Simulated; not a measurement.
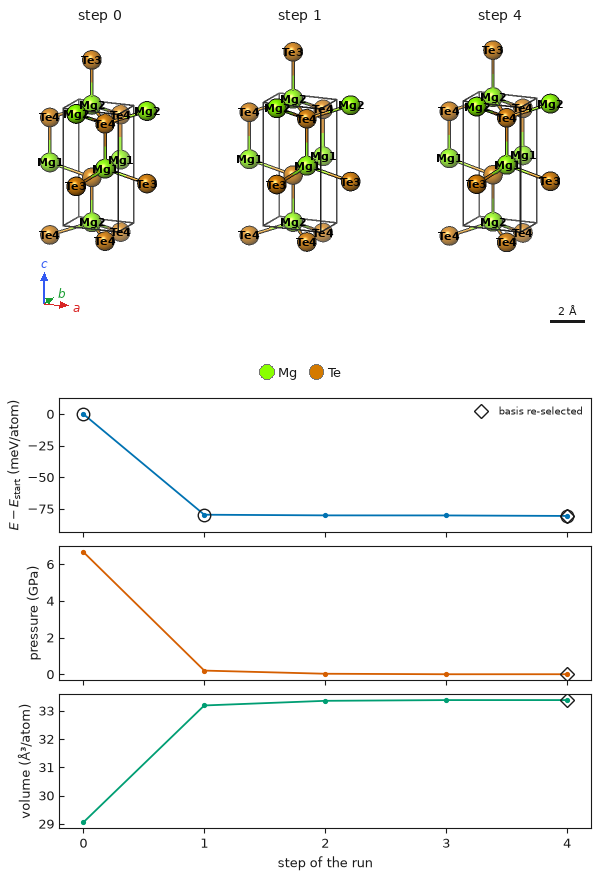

Frames of a relaxation of crystalline MgTe (a generated structure, set up in P6_3mc), marked on the history of the run. Style: ball-and-stick. Shown: the cell of the calculation, from a free direction.

Case: S → Te on all its sites, cell and atoms relaxed.

Computed with DFT PBEsol, scalar-relativistic, plane waves, PAW. Settings: plane-wave cutoff 420 eV; k-point mesh 6 × 6 × 4; occupations gaussian; smearing width 0.02 eV; no spin polarisation; cell and atoms relaxed; force threshold 0.01 eV/Å; at most 60 steps.

What happens along the run?

The largest moves relative to the cell, 0.020 Å, are those of Mg1, Mg2, Te3 and Te4. Te3 goes along −c. Largest moves by element: Te 0.020 Å, Mg 0.020 Å. The volume changes by +14.9 %, with a = b 4.384 → 4.562 Å (+4.1 %), c 6.981 → 7.408 Å (+6.1 %). Near-neighbour distances that change, for instance: Mg1–Te3 2.661 → 2.787 Å, Mg1–Te4 2.670 → 2.793 Å. The space group stays P6_3mc (No. 186). The energy falls by 80.6 meV per atom in 3 accepted moves (4 points after the start). The largest force component goes from 0.0068 to 0.0015 eV/Å. Pressure: 6.67 GPa at the start and 0.01 GPa at the end. The SCF was repeated once at an unchanged geometry on a basis and grid sized afresh for the cell, which shifted the energy by 0.4 meV per atom at most. Cost: 43 s on 1 thread of Arm Neoverse V1 (shared host), peak memory 0.37 GiB. Energy changes below include the shifts from bases selected anew. From step 0 to 1: volume +14.2 %, energy −79.6 meV per atom. From step 1 to 4: volume +0.6 %, energy −1.0 meV per atom.

```csv
step,"E − E(0), meV/atom","largest force component, eV/Å","pressure, GPa","volume, Å³/atom",note
0,0.00,0.0068,6.67,29.054,
1,-79.65,0.0297,0.20,33.190,
2,-80.16,0.0061,0.03,33.354,
3,-80.22,0.0014,0.00,33.380,
4,-80.62,0.0015,0.01,33.380,"same geometry, new basis"
```
